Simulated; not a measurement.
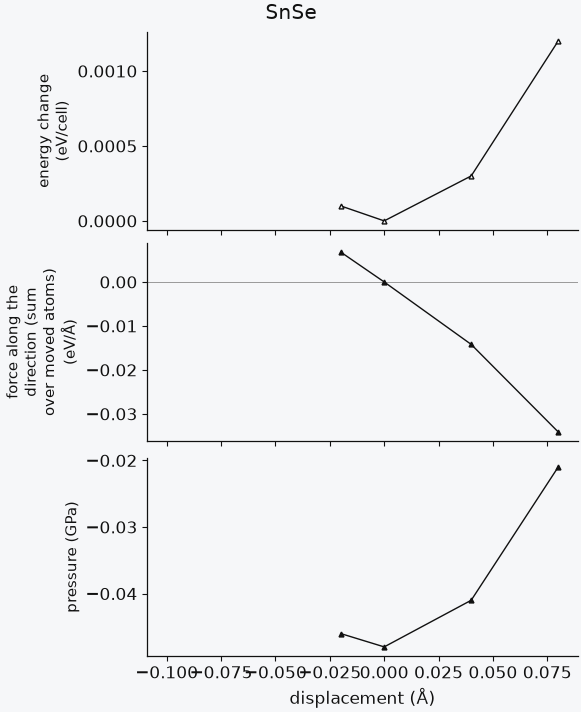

The picture above shows the energy change, force along the direction (sum over moved atoms) and pressure against displacement for SnSe, space group Fm-3m (No. 225).

Starting cell:
```yaml
crystal:
  lattice:
    - [6.02000, 0.00000, 0.00000]
    - [0.00000, -6.02000, 0.00000]
    - [0.00000, 0.00000, -6.02000]
  atoms:
    - { symbol: Sn, position: [0.00000, 0.50000, 0.50000] }
    - { symbol: Sn, position: [0.50000, 0.00000, 0.50000] }
    - { symbol: Sn, position: [0.50000, 0.50000, 0.00000] }
    - { symbol: Sn, position: [0.00000, 0.00000, 0.00000] }
    - { symbol: Se, position: [0.50000, 0.00000, 0.00000] }
    - { symbol: Se, position: [0.00000, 0.50000, 0.00000] }
    - { symbol: Se, position: [0.00000, 0.00000, 0.50000] }
    - { symbol: Se, position: [0.50000, 0.50000, 0.50000] }
```

Computed with an electronic-structure code: one atom of a crystal moved along a line, all else fixed, by plane-wave density functional theory with PAW datasets, free energies less that of the undisturbed cell, pressure positive in compression; scalar-relativistic. Level: r2SCAN, no spin polarisation.

wave cutoff 500 eV; k mesh 6×6×6; occupations Gaussian; smearing width 0.05 eV; k shift (0, 0, 0) (mesh steps); start relaxed; moved atom 5; direction (0, 0, 1) (Cartesian unit vector).

The points at displacement −0.10 Å and −0.06 Å are left out of the plot. What values does the calculation give there?

| displacement (Å) | energy change (eV/cell) | force along the direction (sum over moved atoms) (eV/Å) | pressure (GPa) |
| --- | --- | --- | --- |
| −0.10 | 0.0020 | 0.0479 | −0.005 |
| −0.06 | 0.0006 | 0.0231 | −0.032 |

Time and hardware: 6 of the runs behind this (r2SCAN single point; inputs of 8 atoms) took 50 to 88 s of wall time each (median 86 s), on one thread of Intel Xeon Platinum 8259CL (Skylake/Cascade Lake). Launch command: `dft run input.yaml --threads 1 --pin off --max-ram 2560MiB --backend cpu --events-out ev --progress --plain --runs-dir out`. The hosts were shared, and the program was a development build.
